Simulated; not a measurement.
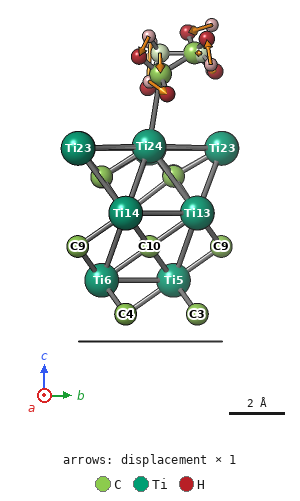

This is a constrained relaxation of a slab of composition Ti6H3C7 (cut from the Fm-3m phase). The starting structure is drawn faded, the final one solid; orange arrows show the displacements, at their true length.

A ball-and-stick model of the cell of the calculation, outlined in the plane, without the vacuum (origin shifted), seen along the a axis.

Case: 1 C2H6 a cell, flat, over a top Ti site. The slab is the (1 1 1) face of TiC with C2H6 on it. 12 atoms are held fixed.

These are results of DFT PBE+D3(BJ), scalar-relativistic, plane waves, PAW, not measurements.

The input:
```yaml
crystal:
  lattice:
    - [6.0686302345, 0.0, 0.0]
    - [-3.0343151173, 5.2555879493, 0.0]
    - [0.0, 0.0, 26.2683697968]
  atoms:
    - { symbol: C, position: [0.1666666667, 0.3333333333, 0.304548781] }
    - { symbol: C, position: [0.1666666667, 0.8333333333, 0.304548781] }
    - { symbol: C, position: [0.6666666667, 0.3333333333, 0.304548781] }
    - { symbol: C, position: [0.6666666667, 0.8333333333, 0.304548781] }
    - { symbol: Ti, position: [0.3333333333, 0.1666666667, 0.351706407] }
    - { symbol: Ti, position: [0.3333333333, 0.6666666667, 0.351706407] }
    - { symbol: Ti, position: [0.8333333333, 0.1666666667, 0.351706407] }
    - { symbol: Ti, position: [0.8333333333, 0.6666666667, 0.351706407] }
    - { symbol: C, position: [0.5, 0.5, 0.398864033] }
    - { symbol: C, position: [0.5, 0.0, 0.398864033] }
    - { symbol: C, position: [0.0, 0.5, 0.398864033] }
    - { symbol: C, position: [0.0, 0.0, 0.398864033] }
    - { symbol: Ti, position: [0.6666666667, 0.3333333333, 0.4453423092] }
    - { symbol: Ti, position: [0.6666666667, 0.8333333333, 0.4453423092] }
    - { symbol: Ti, position: [0.1666666667, 0.3333333333, 0.4453423092] }
    - { symbol: Ti, position: [0.1666666667, 0.8333333333, 0.4453423092] }
    - { symbol: C, position: [0.8333333333, 0.6666666667, 0.4965272812] }
    - { symbol: C, position: [0.8333333333, 0.1666666667, 0.4965272812] }
    - { symbol: C, position: [0.3333333333, 0.6666666667, 0.4965272812] }
    - { symbol: C, position: [0.3333333333, 0.1666666667, 0.4965272812] }
    - { symbol: Ti, position: [0.0, 0.5, 0.5364865737] }
    - { symbol: Ti, position: [0.0, 0.0, 0.5364865737] }
    - { symbol: Ti, position: [0.5, 0.5, 0.5364865737] }
    - { symbol: Ti, position: [0.5, 0.0, 0.5364865737] }
    - { symbol: C, position: [0.6709733374, 0.3612831884, 0.6681011363] }
    - { symbol: C, position: [0.5179535388, 0.0723886909, 0.6681011363] }
    - { symbol: H, position: [0.6889337225, 0.4336599279, 0.7075896926] }
    - { symbol: H, position: [0.5738413286, 0.4382909653, 0.6442816147] }
    - { symbol: H, position: [0.8638720592, 0.4265914468, 0.6524321015] }
    - { symbol: H, position: [0.6150746409, -0.0046458429, 0.6919206578] }
    - { symbol: H, position: [0.5, 0.0, 0.6286125799] }
    - { symbol: H, position: [0.3250370641, 0.007065627, 0.683770171] }
basis:
  ecutwfc: 420
kpoints:
  mp_grid: { grid: [4, 4, 1] }
hamiltonian:
  xc: pbe
  dispersion: d3bj
scf:
  occupations: { method: gaussian, width: 0.1 }
output:
  forces: true
  eigenvalues: true
  write_density: true
  write_potential: true
  elf: true
  volumetric_format: npy
relax:
  adjacent_minimum: "off"
  f_tol: 0.04
  max_steps: 100
  constraints: [{ sites: [0, 1, 2, 3, 4, 5, 6, 7, 8, 9, 10, 11] }]
efield:
  axis: 3
  dipole_correction: true
  ramp_width: 0.04
```

Command:
```bash
dft run input.yaml --threads 4 --pin off --max-ram 10240MiB --backend cpu --events-out ev --progress --plain --runs-dir out
```

Q: Which element moves most?

A: Hydrogen: up to 1.74 Å, against 0.83 Å for carbon.

Q: Describe the change and its energy.

A: The atom that moves furthest is H32 (1.74 Å at 15° to the normal (−c side)). Largest moves by element: H 1.74 Å, C 0.83 Å, Ti 0.06 Å. The cell stays as it was. Some distances before and after: Ti24–C26 3.480 → 2.690 Å, Ti21–Ti24 3.034 → 3.083 Å, Ti13–Ti24 2.967 → 3.015 Å, Ti21–Ti24 (another image) 3.034 → 2.988 Å. New near contacts form, among them: Ti24–C26 (3.48 → 2.69 Å). Bond angles that change, for instance: H30–C26–H31 109.1° → 105.0°, C25–C26–H30 109.8° → 113.5°, H30–C26–H32 109.1° → 105.5°. The energy falls by 0.148 eV per cell of the calculation in 26 geometry steps. Largest force component left free by the constraints: 0.53 eV/Å at the start, 0.025 eV/Å at the end. The forces were under the threshold at step 3 (counted from 0), but the run went on from there. The run took 21 min on 4 threads of Arm Neoverse V1 (shared host), peak memory 2.7 GiB.

Limits of the set-up: the periodic images lie only 6.1 Å apart, so the values are limited by the cell's size.
